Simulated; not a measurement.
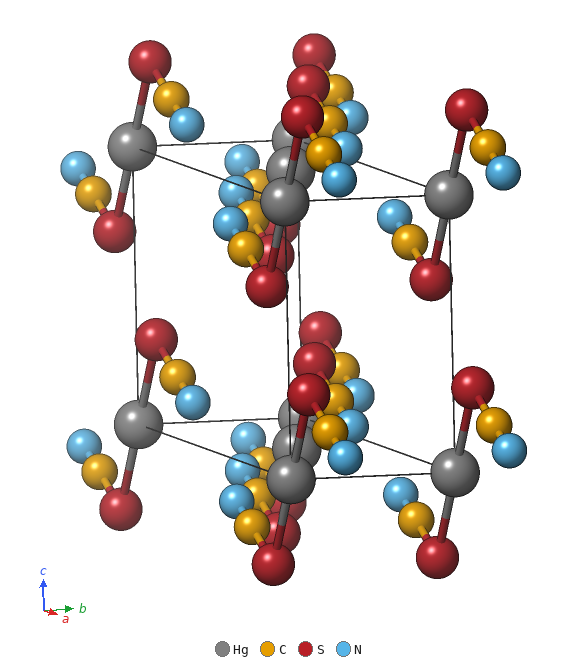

An orthographic ball-and-stick view of the structure, slightly off an axis. The frame is the conventional unit cell; atoms at its boundary are shown with their periodic copies. Finite groups of bonded atoms are drawn whole.

HgC$_{2}$S$_{2}$N$_{2}$, space group C2/m (No. 12), a = 10.731 Å, b = 3.946 Å, c = 6.335 Å, α = 90.00°, β = 93.95°, γ = 90.00°. The structure comes from a structure as deposited in the Crystallography Open Database. Earlier steps of the study may have refined or changed the cell and positions. The program was used for an electronic-structure calculation on it.

This one geometry was computed with an electronic-structure code (DFT, plane waves, PAW) at five levels of theory: PBE with spin-orbit coupling, HSE06, PBE0, PBE and r2SCAN.

Question: Which level gives the highest pressure at this volume, and what does that say about its equilibrium volume?

Answer: Highest: PBE with spin-orbit coupling (3.1 GPa) and PBE (3.3 GPa), which points to the largest equilibrium volume. Lowest, with the smallest volume: HSE06 (0.8 GPa), PBE0 (0.7 GPa) and r2SCAN (0.7 GPa). Levels within 0.5 GPa of each other can't be told apart.

Question: How does the band gap change with the level of theory?

Answer: PBE with spin-orbit coupling: a gap of 2.27 eV, indirect; PBE: a gap of 2.27 eV, indirect; r2SCAN: a gap of 2.60 eV, indirect; HSE06: a gap of 3.42 eV, indirect; PBE0: a gap of 4.16 eV, indirect.

Question: Collect the results in a table.

Answer:
| level | cutoff (eV) | k-mesh of the run's cell | gap (eV) | pressure (GPa) |
| --- | --- | --- | --- | --- |
| PBE with spin-orbit coupling | 420 | 8×8×4 | 2.27 | 3.1 |
| HSE06 | 420 | 4×4×2 | 3.42 | 0.8 |
| PBE0 | 420 | 4×4×2 | 4.16 | 0.7 |
| PBE | 420 | 8×8×4 | 2.27 | 3.3 |
| r2SCAN | 500 | 8×8×4 | 2.60 | 0.7 |

Gaps are taken on the k-mesh, the band path or extra points of each run.

Timing: 5 timed runs behind this (inputs of 7 atoms) took 8.1 to 95 s of wall time each (median 54 s), on 2 threads of AMD EPYC 7R13 (Zen 3), plus one NVIDIA H100 GPU for 3 of the runs. For example: PBE band structure, 8.1 s on 2 threads; r2SCAN single point, 14 s on 2 threads; PBE0 single point, 54 s on one NVIDIA H100 GPU, with 2 threads; HSE06 single point, 95 s on one NVIDIA H100 GPU, with 2 threads. This isn't a like-for-like benchmark. The hosts were shared, and the program was a development build.
